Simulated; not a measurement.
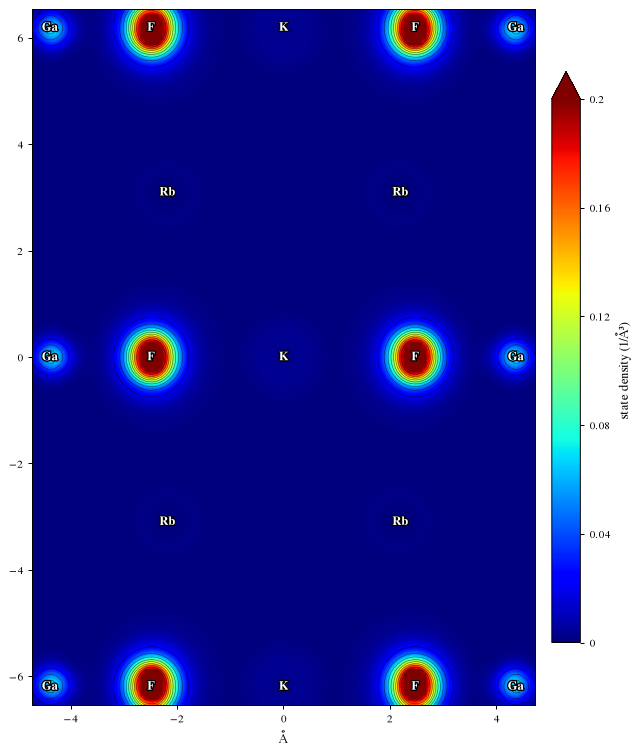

The picture shows: KRb₂GaF₆. Density of the Kohn–Sham states from −0.6 to 0.0 eV about the valence-band maximum (the top of the valence band), scaled to one electron a cell: a map on the (011) plane of the conventional cell.

Space group Fm-3m; not relaxed (largest force 0.3 eV/Å); the calculation finds a residual pressure of about 4 GPa at this fixed cell. The cell comes from a database of computed structures, not from a measurement.

Level of theory: DFT PBE, scalar-relativistic, plane waves, PAW.

Core electrons are frozen (PAW), so the fields are smoothed inside the atomic spheres.

```yaml
crystal:
  lattice:
    - [8.75710, 0.00000, 0.00000]
    - [0.00000, 8.75710, 0.00000]
    - [0.00000, 0.00000, 8.75710]
  atoms:
    - { symbol: K, position: [0.50000, 0.00000, 0.00000] }
    - { symbol: K, position: [0.00000, 0.50000, 0.00000] }
    - { symbol: K, position: [0.00000, 0.00000, 0.50000] }
    - { symbol: K, position: [0.50000, 0.50000, 0.50000] }
    - { symbol: Rb, position: [0.75000, 0.25000, 0.25000] }
    - { symbol: Rb, position: [0.25000, 0.75000, 0.25000] }
    - { symbol: Rb, position: [0.25000, 0.25000, 0.75000] }
    - { symbol: Rb, position: [0.75000, 0.75000, 0.75000] }
    - { symbol: Rb, position: [0.25000, 0.25000, 0.25000] }
    - { symbol: Rb, position: [0.75000, 0.75000, 0.25000] }
    - { symbol: Rb, position: [0.75000, 0.25000, 0.75000] }
    - { symbol: Rb, position: [0.25000, 0.75000, 0.75000] }
    - { symbol: Ga, position: [0.00000, 0.00000, 0.00000] }
    - { symbol: Ga, position: [0.50000, 0.50000, 0.00000] }
    - { symbol: Ga, position: [0.50000, 0.00000, 0.50000] }
    - { symbol: Ga, position: [0.00000, 0.50000, 0.50000] }
    - { symbol: F, position: [0.50000, 0.28344, 0.00000] }
    - { symbol: F, position: [0.00000, 0.78344, 0.00000] }
    - { symbol: F, position: [0.00000, 0.28344, 0.50000] }
    - { symbol: F, position: [0.50000, 0.78344, 0.50000] }
    - { symbol: F, position: [0.00000, 0.00000, 0.21656] }
    - { symbol: F, position: [0.50000, 0.50000, 0.21656] }
    - { symbol: F, position: [0.50000, 0.00000, 0.71656] }
    - { symbol: F, position: [0.00000, 0.50000, 0.71656] }
    - { symbol: F, position: [0.50000, 0.00000, 0.28344] }
    - { symbol: F, position: [0.00000, 0.50000, 0.28344] }
    - { symbol: F, position: [0.00000, 0.00000, 0.78344] }
    - { symbol: F, position: [0.50000, 0.50000, 0.78344] }
    - { symbol: F, position: [0.21656, 0.00000, 0.00000] }
    - { symbol: F, position: [0.71656, 0.50000, 0.00000] }
    - { symbol: F, position: [0.71656, 0.00000, 0.50000] }
    - { symbol: F, position: [0.21656, 0.50000, 0.50000] }
    - { symbol: F, position: [0.00000, 0.21656, 0.00000] }
    - { symbol: F, position: [0.50000, 0.71656, 0.00000] }
    - { symbol: F, position: [0.50000, 0.21656, 0.50000] }
    - { symbol: F, position: [0.00000, 0.71656, 0.50000] }
    - { symbol: F, position: [0.78344, 0.00000, 0.00000] }
    - { symbol: F, position: [0.28344, 0.50000, 0.00000] }
    - { symbol: F, position: [0.28344, 0.00000, 0.50000] }
    - { symbol: F, position: [0.78344, 0.50000, 0.50000] }
```

Question: What is the character of these states?

Answer: Löwdin projections on the PAW files' atomic orbitals give F 2p (over 95 %).
- In space (atomic cells sized by Bader volumes) the density divides as F about 95 %, Rb little, Ga little and K little.
- It nearly vanishes midway along the shortest F–K contact.
- Little of the density lies between the atoms' surroundings.

Time and hardware: of two timed runs behind this (inputs of 10 atoms), the shorter needed 8 s of wall time and the longer 47 s, on 2 threads of Arm Neoverse N1. Launch command: `dft run input.yaml --threads 2 --pin off --max-ram 4096MiB --backend cpu --events-out ev --progress --plain --runs-dir out`. The hosts were shared, and the program was a development build.
